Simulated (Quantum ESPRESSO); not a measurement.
## V: 7 runs along one coordinate

System: V (Im-3m, 1 atom in the cell).
Method: Kohn-Sham DFT of a periodic cell, PBEsol, GBRV 1.5 PBEsol, spin-polarised (Quantum ESPRESSO 7.5).

The 7 runs differ only in the geometry, by an even scaling of the cell at fixed fractional positions. The structure derives from an entry of the Crystallography Open Database.

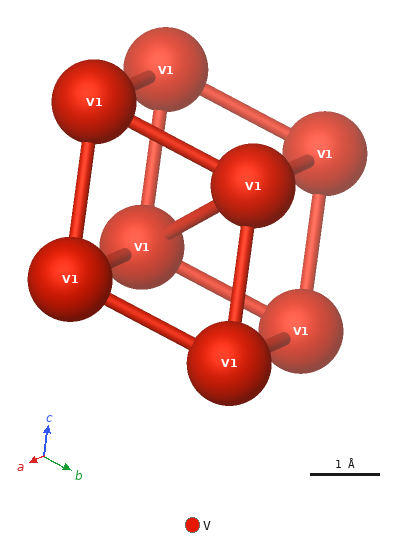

Figure 1. The structure of run 4 (ball-and-stick view of the cell of the calculation, seen slightly off an axis; atoms are numbered from 1 in the order of the input). An atom can appear more than once, as a periodic image.

### Input of run 4
```
&CONTROL
  calculation = 'scf'
  prefix = 'pwscf'
  outdir = './tmp'
  pseudo_dir = './pseudo'
  tprnfor = .true.
  tstress = .true.
  disk_io = 'low'
/
&SYSTEM
  ibrav = 0
  nat = 1
  ntyp = 1
  ecutwfc = 45
  ecutrho = 360
  nbnd = 15
  occupations = 'smearing'
  smearing = 'fd'
  degauss = 0.00367493
  nspin = 2
  starting_magnetization(1) = 0.1538
/
&ELECTRONS
  conv_thr = 2d-10
  electron_maxstep = 120
  mixing_beta = 0.3
/
ATOMIC_SPECIES
V     50.9415 v_pbesol_v1.4.uspp.F.UPF
CELL_PARAMETERS angstrom
  -1.5143500000    1.5143500000    1.5143500000
   1.5143500000   -1.5143500000    1.5143500000
   1.5143500000    1.5143500000   -1.5143500000
ATOMIC_POSITIONS crystal
V      0.0000000000    0.0000000000    0.0000000000
K_POINTS automatic
12 12 12 0 0 0
```

### File pp_density.in of run 4
```
&INPUTPP
  prefix = 'pwscf'
  outdir = './tmp'
  filplot = 'density.dat'
  plot_num = 0
/
&PLOT
  nfile = 1
  filepp(1) = 'density.dat'
  iflag = 3
  output_format = 6
  fileout = 'density.cube'
/
```

### File pp_potential.in of run 4
```
&INPUTPP
  prefix = 'pwscf'
  outdir = './tmp'
  filplot = 'potential.dat'
  plot_num = 11
/
&PLOT
  nfile = 1
  filepp(1) = 'potential.dat'
  iflag = 3
  output_format = 6
  fileout = 'potential.cube'
/
```

### File pp_spin.in of run 4
```
&INPUTPP
  prefix = 'pwscf'
  outdir = './tmp'
  filplot = 'spin.dat'
  plot_num = 6
/
&PLOT
  nfile = 1
  filepp(1) = 'spin.dat'
  iflag = 3
  output_format = 6
  fileout = 'spin.cube'
/
```

Command:
```bash
OMP_NUM_THREADS=1 mpirun -n 2 pw.x -nk 2 -in pw.in > pw.out
OMP_NUM_THREADS=1 mpirun -n 1 pp.x -in pp_density.in > pp_density.out
OMP_NUM_THREADS=1 mpirun -n 1 pp.x -in pp_potential.in > pp_potential.out
OMP_NUM_THREADS=1 mpirun -n 1 pp.x -in pp_spin.in > pp_spin.out
```

Run 6 has the same physical settings and fractional positions; its lattice vectors (Å) are:
```
  -1.534278    1.534278    1.534278
   1.534278   -1.534278    1.534278
   1.534278    1.534278   -1.534278
```

### Results, with one run withheld

```csv
run,volume per atom (Å³),"free energy per atom, from the lowest run given (meV)",pressure (GPa)
1,13.058,0.00,−1.93
2,13.336,6.54,−5.70
3,13.613,19.29,−9.12
4,13.891,37.71,−12.21
5,14.169,61.25,−15.03
6,14.447,?,?
7,14.725,121.76,−19.82
```

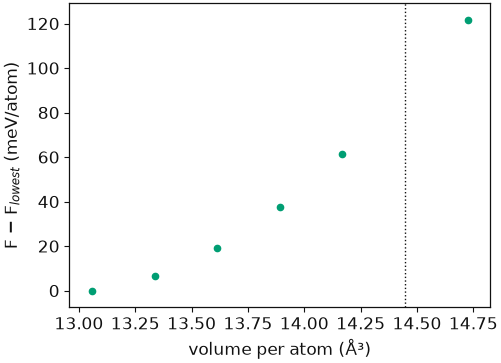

Figure 2. Free energy per atom of the runs given; the dotted line marks run 6.

What should run 6 give?

A cubic polynomial in V^(−2/3) (the Birch–Murnaghan form), fitted to the 6 runs given, misses them by at most 0.01 meV per atom. With x = V^(−2/3) − 0.17397 Å⁻², it reads F = 29.797 − 8126.1 x + 5.4386e+05 x² − 4.1954e+05 x³ (meV per atom). At run 6 it gives 89.41 meV per atom, and the run itself gives 89.43. The slope of the fit gives a pressure −dF/dV of −17.48 GPa there, and the run prints −17.55 GPa. The two needn't agree exactly: the fit is approximate, and the printed stress carries an error of its own. The fit has no minimum inside this range.

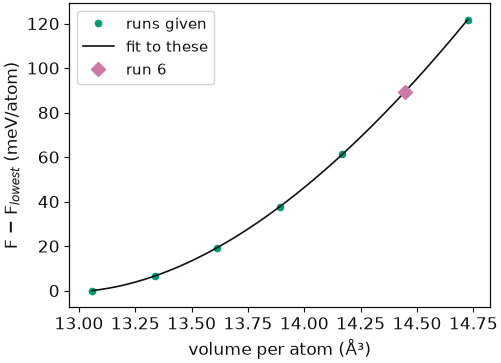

Figure 3. The fit and the withheld run.

### Some lines of the output (run 6)
```
[...]
     total energy              =    -144.97572625 Ry
     total energy              =    -144.97560794 Ry
     total energy              =    -144.97585061 Ry
     total energy              =    -144.97585056 Ry
     total energy              =    -144.97584500 Ry
     total energy              =    -144.97584954 Ry
     total energy              =    -144.97585098 Ry
     total energy              =    -144.97585099 Ry
     total energy              =    -144.97585100 Ry
     the Fermi energy is    15.1395 ev
!    total energy              =    -144.97585100 Ry
     The total energy is F=E-TS. E is the sum of the following terms:
     Computing stress (Cartesian axis) and pressure
          total   stress  (Ry/bohr**3)                   (kbar)     P=     -175.50
```

Notes on the run: negative rho.

Time and hardware: 7 timed runs behind this (PBEsol single point) needed 11 to 17 s of wall time each (median 12 s), on 2 MPI ranks of Arm Neoverse V2 or Intel Xeon 6975P-C (Granite Rapids). The hosts were shared with other jobs.
